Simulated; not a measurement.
System: Cs₃Bi₂Br₉, space group P-3m1 (No. 164).

The cell holds 14 atoms.

Method: volume and cell lengths of one structure relaxed by several density functionals; plane waves with PAW datasets, Γ-centred k mesh. All runs: no spin polarisation.

occupations Gaussian; smearing width 0.02 eV.

The space group named is that of the starting cell.

Predict the volume by functional. The cases: PBE+D3(BJ); LDA; PBE.

LDA gives 35.05 Å³/atom, PBE+D3(BJ) 38.83 Å³/atom and PBE 42.16 Å³/atom.

```csv
functional,volume (Å³/atom),gap on the k mesh (eV)
PBE+D3(BJ),38.83,2.482
LDA,35.05,2.229
PBE,42.16,2.611
```

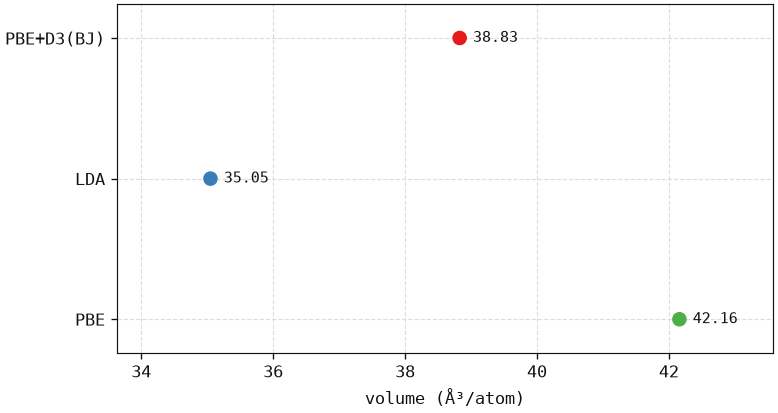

Caveats: coarse k mesh; odd k mesh can miss points on the zone edge.

Run times: 3 of the runs behind this (inputs of 14 atoms) took 19 to 72 s of wall time each, on 4 threads of Arm Neoverse V1. The hosts were shared, so the times are rough. The program was a development build.
